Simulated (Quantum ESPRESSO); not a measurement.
**Electronic-structure run of MoS$_{2}$ (part 1 of 2)**

- system: MoS$_{2}$ (P-6m2, 3 atoms in the cell)
- method: Kohn-Sham DFT of a periodic cell, r2SCAN, SG15 PBE 1.2, no spin polarisation (Quantum ESPRESSO 7.5)

The structure derives from a Materials Project entry.

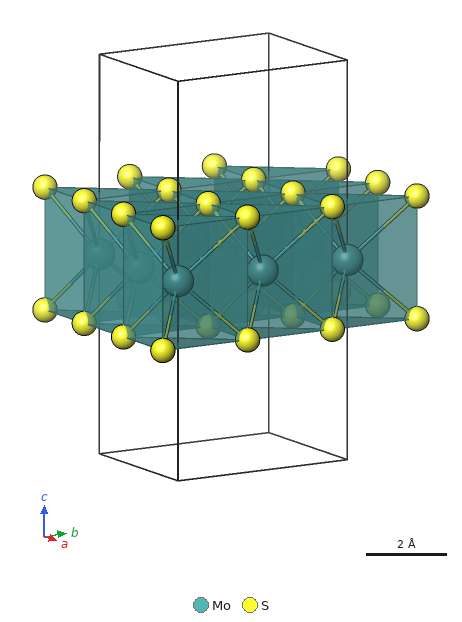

**Figure 1.** The structure (polyhedral view of the 2 × 2 repeat of the cell, with the vacuum cut short, seen slightly off an axis; polyhedra are completed across the faces of the cell). An atom can appear more than once, as a periodic image.

**The input**
```
&CONTROL
  calculation = 'scf'
  prefix = 'pwscf'
  outdir = './tmp'
  pseudo_dir = './pseudo'
  tprnfor = .true.
  tstress = .true.
  disk_io = 'low'
/
&SYSTEM
  ibrav = 0
  celldm(1) = 8
  nat = 3
  ntyp = 2
  ecutwfc = 70
  nbnd = 20
  input_dft = 'r2scan'
  occupations = 'smearing'
  smearing = 'fd'
  degauss = 0.00367493
  nosym = .true.
/
&ELECTRONS
  conv_thr = 1d-08
  electron_maxstep = 120
  mixing_beta = 0.5
/
ATOMIC_SPECIES
Mo    95.9500 Mo_ONCV_PBE-1.2.upf
S     32.0600 S_ONCV_PBE-1.2.upf
CELL_PARAMETERS alat
  0.7521407802045   0.0000000000000   0.0000000000000
 -0.3760703901022   0.6513730228704   0.0000000000000
  0.0000000000000   0.0000000000000   4.0947057981814
ATOMIC_POSITIONS crystal
Mo     0.0000000000    0.0000000000    0.0000000000
S      0.3333333333    0.6666666667    0.9105070200
S      0.3333333333    0.6666666667    0.0894929800
K_POINTS automatic
10 10 2 0 0 0
```

**File bands.in**
```
&CONTROL
  calculation = 'bands'
  prefix = 'pwscf'
  outdir = './tmp'
  pseudo_dir = './pseudo'
  disk_io = 'low'
  verbosity = 'high'
/
&SYSTEM
  ibrav = 0
  celldm(1) = 8
  nat = 3
  ntyp = 2
  ecutwfc = 70
  nbnd = 20
  input_dft = 'r2scan'
  occupations = 'smearing'
  smearing = 'fd'
  degauss = 0.00367493
  nosym = .true.
/
&ELECTRONS
  conv_thr = 1d-08
  electron_maxstep = 120
  mixing_beta = 0.5
  diago_full_acc = .true.
  startingwfc = 'random'
/
ATOMIC_SPECIES
Mo    95.9500 Mo_ONCV_PBE-1.2.upf
S     32.0600 S_ONCV_PBE-1.2.upf
CELL_PARAMETERS alat
  0.7521407802045   0.0000000000000   0.0000000000000
 -0.3760703901022   0.6513730228704   0.0000000000000
  0.0000000000000   0.0000000000000   4.0947057981814
ATOMIC_POSITIONS crystal
Mo     0.0000000000    0.0000000000    0.0000000000
S      0.3333333333    0.6666666667    0.9105070200
S      0.3333333333    0.6666666667    0.0894929800
K_POINTS crystal
60
 0.0000000000  0.0000000000  0.0000000000 1
 0.0555555556  0.0000000000  0.0000000000 1
 0.1111111111  0.0000000000  0.0000000000 1
 0.1666666667  0.0000000000  0.0000000000 1
 0.2222222222  0.0000000000  0.0000000000 1
 0.2777777778  0.0000000000  0.0000000000 1
 0.3333333333  0.0000000000  0.0000000000 1
 0.3888888889  0.0000000000  0.0000000000 1
 0.4444444444  0.0000000000  0.0000000000 1
 0.5000000000  0.0000000000  0.0000000000 1
 0.4666666667  0.0666666667  0.0000000000 1
 0.4333333333  0.1333333333  0.0000000000 1
 0.4000000000  0.2000000000  0.0000000000 1
 0.3666666667  0.2666666667  0.0000000000 1
 0.3333333333  0.3333333333  0.0000000000 1
 0.3030303030  0.3030303030  0.0000000000 1
 0.2727272727  0.2727272727  0.0000000000 1
 0.2424242424  0.2424242424  0.0000000000 1
 0.2121212121  0.2121212121  0.0000000000 1
 0.1818181818  0.1818181818  0.0000000000 1
 0.1515151515  0.1515151515  0.0000000000 1
 0.1212121212  0.1212121212  0.0000000000 1
 0.0909090909  0.0909090909  0.0000000000 1
 0.0606060606  0.0606060606  0.0000000000 1
 0.0303030303  0.0303030303  0.0000000000 1
 0.0000000000  0.0000000000  0.0000000000 1
 0.0000000000  0.0000000000  0.5000000000 1
 0.0500000000  0.0000000000  0.5000000000 1
 0.1000000000  0.0000000000  0.5000000000 1
 0.1500000000  0.0000000000  0.5000000000 1
 0.2000000000  0.0000000000  0.5000000000 1
 0.2500000000  0.0000000000  0.5000000000 1
 0.3000000000  0.0000000000  0.5000000000 1
 0.3500000000  0.0000000000  0.5000000000 1
 0.4000000000  0.0000000000  0.5000000000 1
 0.4500000000  0.0000000000  0.5000000000 1
 0.5000000000  0.0000000000  0.5000000000 1
 0.4722222222  0.0555555556  0.5000000000 1
 0.4444444444  0.1111111111  0.5000000000 1
 0.4166666667  0.1666666667  0.5000000000 1
 0.3888888889  0.2222222222  0.5000000000 1
 0.3611111111  0.2777777778  0.5000000000 1
 0.3333333333  0.3333333333  0.5000000000 1
 0.3076923077  0.3076923077  0.5000000000 1
 0.2820512821  0.2820512821  0.5000000000 1
 0.2564102564  0.2564102564  0.5000000000 1
 0.2307692308  0.2307692308  0.5000000000 1
 0.2051282051  0.2051282051  0.5000000000 1
 0.1794871795  0.1794871795  0.5000000000 1
 0.1538461538  0.1538461538  0.5000000000 1
 0.1282051282  0.1282051282  0.5000000000 1
 0.1025641026  0.1025641026  0.5000000000 1
 0.0769230769  0.0769230769  0.5000000000 1
 0.0512820513  0.0512820513  0.5000000000 1
 0.0256410256  0.0256410256  0.5000000000 1
 0.0000000000  0.0000000000  0.5000000000 1
 0.5000000000  0.0000000000  0.5000000000 1
 0.5000000000  0.0000000000  0.0000000000 1
 0.3333333333  0.3333333333  0.0000000000 1
 0.3333333333  0.3333333333  0.5000000000 1
```

Hardware: 4 threads of AMD EPYC (Zen 3), 16 GiB of memory available, shared host.

Launch command:
```bash
OMP_NUM_THREADS=1 mpirun -n 4 pw.x -nk 4 -in pw.in > pw.out
OMP_NUM_THREADS=1 mpirun -n 4 pw.x -nk 4 -in bands.in > bands.out
```

**Output**
```
This program is part of the open-source Quantum ESPRESSO suite
     for quantum simulation of materials; please cite
         "P. Giannozzi et al., J. Phys.:Condens. Matter 21 395502 (2009);
         "P. Giannozzi et al., J. Phys.:Condens. Matter 29 465901 (2017);
         "P. Giannozzi et al., J. Chem. Phys. 152 154105 (2020);
          URL
     in publications or presentations arising from this work. More details at

     IMPORTANT: XC functional enforced from input :
     Exchange-correlation= R2SCAN
                           (   0   0   0   0   0 497 498)
     Any further DFT definition will be discarded
     Please, verify this is what you really want

     K-points division:     npool     =       4
     Subspace diagonalization in iterative solution of the eigenvalue problem:
     a serial algorithm will be used

     G-vector sticks info
     --------------------
     sticks:   dense  smooth     PW     G-vecs:    dense   smooth      PW
     Sum         691     691    211                81073    81073   14313

     Using Slab Decomposition

     bravais-lattice index     =            0
     lattice parameter (alat)  =       8.0000  a.u.
     unit-cell volume          =    1027.1209 (a.u.)^3
     number of atoms/cell      =            3
     number of atomic types    =            2
     number of electrons       =        26.00
     number of Kohn-Sham states=           20
     kinetic-energy cutoff     =      70.0000  Ry
     charge density cutoff     =     280.0000  Ry
     scf convergence threshold =      1.0E-08
     mixing beta               =       0.5000
     number of iterations used =            8  plain     mixing
     Exchange-correlation= R2SCAN
                           (   0   0   0   0   0 497 498)

     celldm(1)=   8.000000  celldm(2)=   0.000000  celldm(3)=   0.000000
     celldm(4)=   0.000000  celldm(5)=   0.000000  celldm(6)=   0.000000

     crystal axes: (cart. coord. in units of alat)
               a(1) = (   0.752141   0.000000   0.000000 )
               a(2) = (  -0.376070   0.651373   0.000000 )
               a(3) = (   0.000000   0.000000   4.094706 )

     reciprocal axes: (cart. coord. in units 2 pi/alat)
               b(1) = (  1.329538  0.767609 -0.000000 )
               b(2) = (  0.000000  1.535219  0.000000 )
               b(3) = (  0.000000 -0.000000  0.244218 )

     PseudoPot. # 1 for Mo read from file:
     Mo_ONCV_PBE-1.2.upf
     Pseudo is Norm-conserving, Zval = 14.0
     Generated using ONCVPSP code by D. R. Hamann
     Using radial grid of  602 points,  6 beta functions with:
                l(1) =   0
                l(2) =   0
                l(3) =   1
                l(4) =   1
                l(5) =   2
                l(6) =   2

     PseudoPot. # 2 for S  read from file:
     S_ONCV_PBE-1.2.upf
     Pseudo is Norm-conserving, Zval =  6.0
     Generated using ONCVPSP code by D. R. Hamann
     Using radial grid of  602 points,  4 beta functions with:
                l(1) =   0
                l(2) =   0
                l(3) =   1
                l(4) =   1

     atomic species   valence    mass     pseudopotential
     Mo               14.00    95.95000     Mo( 1.00)
     S                 6.00    32.06000     S ( 1.00)

     No symmetry found

   Cartesian axes

     site n.     atom                  positions (alat units)
         1        Mo     tau(   1) = (   0.0000000   0.0000000   0.0000000  )
         2        S      tau(   2) = (  -0.0000000   0.4342487   3.7282584  )
         3        S      tau(   3) = (  -0.0000000   0.4342487   0.3664474  )

     number of k points=   104  Fermi-Dirac smearing, width (Ry)=  0.0037

     Number of k-points >= 100: set verbosity='high' to print them.

     Dense  grid:    81073 G-vectors     FFT dimensions: (  36,  36, 180)

     WARNING: libxc functional with ID  497 depends
      on external parameters: check the user_guide of
      QE if you need to modify them or to check their
      default values.

     WARNING: libxc functional with ID  498 depends
      on external parameters: check the user_guide of
      QE if you need to modify them or to check their
      default values.

     Initial potential from superposition of free atoms

     starting charge      25.8886, renormalised to      26.0000

     negative rho (up,down):  2.717E-04 0.000E+00
     Starting wfcs are random

     Self-consistent Calculation

     iteration #  1     ecut=    70.00 Ry     beta= 0.50
     Davidson diagonalization with overlap
     ethr =  1.00E-02,  avg # of iterations = 28.8

     total energy              =    1675.86450401 Ry
     estimated scf accuracy    <   28043.63799869 Ry

     iteration #  2     ecut=    70.00 Ry     beta= 0.50
     Davidson diagonalization with overlap
     ethr =  1.00E-02,  avg # of iterations = 29.3

     total energy              =    -265.99105694 Ry
     estimated scf accuracy    <    7362.64843698 Ry

     iteration #  3     ecut=    70.00 Ry     beta= 0.50
     Davidson diagonalization with overlap
     ethr =  1.00E-02,  avg # of iterations =  7.0

     total energy              =    -221.23470094 Ry
     estimated scf accuracy    <    3174.09114738 Ry

     iteration #  4     ecut=    70.00 Ry     beta= 0.50
     Davidson diagonalization with overlap
     ethr =  1.00E-02,  avg # of iterations =  5.7

     total energy              =    -211.52637596 Ry
     estimated scf accuracy    <    1770.29203559 Ry

     iteration #  5     ecut=    70.00 Ry     beta= 0.50
     Davidson diagonalization with overlap
     ethr =  1.00E-02,  avg # of iterations =  1.9

     total energy              =    -177.58918574 Ry
     estimated scf accuracy    <    1290.54195603 Ry

     iteration #  6     ecut=    70.00 Ry     beta= 0.50
     Davidson diagonalization with overlap
     ethr =  1.00E-02,  avg # of iterations =  5.0

     total energy              =    -186.68719769 Ry
     estimated scf accuracy    <     316.49635689 Ry

     iteration #  7     ecut=    70.00 Ry     beta= 0.50
     Davidson diagonalization with overlap
     ethr =  1.00E-02,  avg # of iterations =  2.0

     total energy              =    -183.31226561 Ry
     estimated scf accuracy    <     441.70631501 Ry

     iteration #  8     ecut=    70.00 Ry     beta= 0.50
     Davidson diagonalization with overlap
     ethr =  1.00E-02,  avg # of iterations =  1.0

     negative rho (up,down):  5.372E-05 0.000E+00

     total energy              =    -178.24789061 Ry
     estimated scf accuracy    <     269.51237824 Ry

     iteration #  9     ecut=    70.00 Ry     beta= 0.50
     Davidson diagonalization with overlap
     ethr =  1.00E-02,  avg # of iterations =  4.8

     negative rho (up,down):  3.363E-02 0.000E+00

     total energy              =    -180.33519180 Ry
     estimated scf accuracy    <      18.12763398 Ry

     iteration # 10     ecut=    70.00 Ry     beta= 0.50
     Davidson diagonalization with overlap
     ethr =  1.00E-02,  avg # of iterations =  5.1

     negative rho (up,down):  8.766E-02 0.000E+00

     total energy              =    -182.79378215 Ry
     estimated scf accuracy    <      30.80034989 Ry

     iteration # 11     ecut=    70.00 Ry     beta= 0.50
     Davidson diagonalization with overlap
     ethr =  1.00E-02,  avg # of iterations =  4.4

     negative rho (up,down):  7.704E-02 0.000E+00
```
